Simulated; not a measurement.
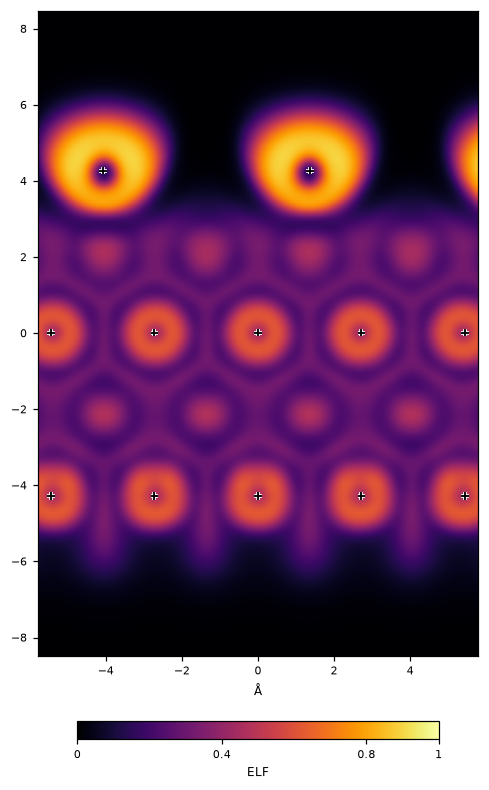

The electron localisation function on a plane through atoms (crosses mark nuclei in the plane).

The calculation used DFT PBE, scalar-relativistic, plane waves, PAW.

Candidates:
A. SiC, a = 4.38 Å, b = 4.38 Å, c = 4.38 Å, α = 90.00°, β = 90.00°, γ = 90.00°. Space group F-43m; PAW files of the earlier set (soft_1).
B. Ru16Cl (slab), a = 5.44 Å, b = 5.44 Å, c = 21.87 Å, α = 90.00°, β = 90.00°, γ = 120.00°. A point of a scan over the structure, not its minimum; not relaxed (largest force 0.7 eV/Å); computed without spin polarisation; PAW files of the earlier set (soft_1).
C. TaN, a = 3.36 Å, b = 3.36 Å, c = 6.01 Å, α = 90.00°, β = 90.00°, γ = 120.00°. Space group P6₃mc; a point of a scan over the structure, not its minimum; not relaxed (largest force 1.1 eV/Å); computed pressure about −18 GPa in this cell; PAW files of the earlier set (soft_1).

Q: Which candidate gave the map?

A: Candidate B: Ru16Cl on the (100) plane of the calculation cell, a cut from vacuum to vacuum, which holds Ru and Cl. Ru–Ru (2.72 Å): the ELF is about 0.30 at the midpoint (no shared electron pair shows on this line).

Wall time of the runs: PBE cell relaxation (2 atoms), 7.6 s on one thread of Arm Neoverse V2; PBE single point (4 atoms), 43 s on 2 threads of Arm Neoverse N1; PBE relaxation (17 atoms), 73 s on 8 threads of Arm Neoverse N1. Each time covers all that its run computed. The hosts were shared, and the program was a development build.
